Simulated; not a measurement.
System: BaZrO3.

The calculation's input:

```
crystal:
  lattice:
    - [4.207490957, 0.0, 0.0]
    - [0.0, 4.207490957, 0.0]
    - [0.0, 0.0, 4.207490957]
  atoms:
    - { symbol: Ba, position: [0.0, 0.0, 0.0] }
    - { symbol: Zr, position: [0.5, 0.5, 0.5] }
    - { symbol: O, position: [0.5, 0.0, 0.5] }
    - { symbol: O, position: [0.5, 0.5, 0.0] }
    - { symbol: O, position: [0.0, 0.5, 0.5] }
basis:
  ecutwfc: 420
kpoints:
  mp_grid: { grid: [6, 6, 6] }
hamiltonian:
  xc: pbesol
scf:
  occupations: { method: gaussian, width: 0.02 }
output:
  forces: true
  stress: true
  eigenvalues: true
  write_density: true
  write_potential: true
  elf: true
  volumetric_format: npy
relax:
  adjacent_minimum: "off"
  f_tol: 0.008
  max_steps: 50
  cell: { stress_tol: 0.08, p_target: -2.0 }
```

Launched as:

```sh
dft run input.yaml --threads 1 --pin off --max-ram 2560MiB --backend cpu --events-out ev --progress --plain --runs-dir out
```

Below, planes, directions and counts refer to the conventional cell (a = 4.20 Å, b = 4.20 Å, c = 4.20 Å, α = 90.00°, β = 90.00°, γ = 90.00°).

The fields are those of the relaxed geometry.

Space group Pm-3m; a cell that goes back to a database of computed crystals (as listed there, or changed since), not necessarily the ambient phase; computed pressure about −2 GPa in this cell.

Level of theory: DFT PBEsol, scalar-relativistic, plane waves, PAW.

> What will maps of the valence pseudo-density and electron localisation function show?

Zr–O (2.10 Å): ρ at the midpoint is about 0.67 e/Å³; the ELF peaks at about 0.85 in the valence shell of O, 0.6 Å from its nucleus, and drops to about 0.20 between the two atoms: no localised pair shows between them.
Ba–O (2.97 Å): ρ at the midpoint is about 0.15 e/Å³; the ELF is about 0.10 at the midpoint; a largely ionic contact.

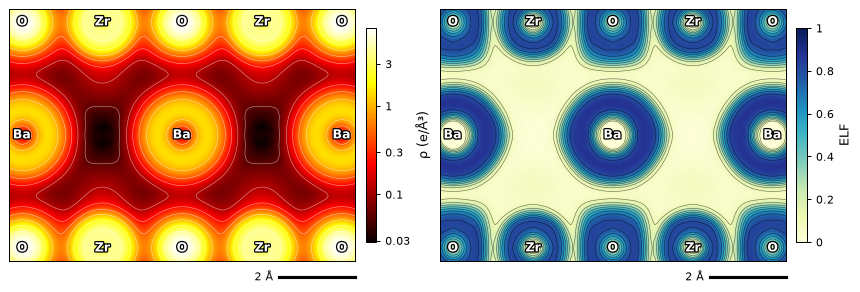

Computed valence pseudo-density and electron localisation function on the (11̄0) plane of the conventional cell, in this order. 

Cost: the run behind this (5 atoms in its input) took 11 s of wall time on one thread of AMD EPYC 7R43 (Zen 3), with a peak memory of 0.43 GiB. The host was shared, and the program was a development build.
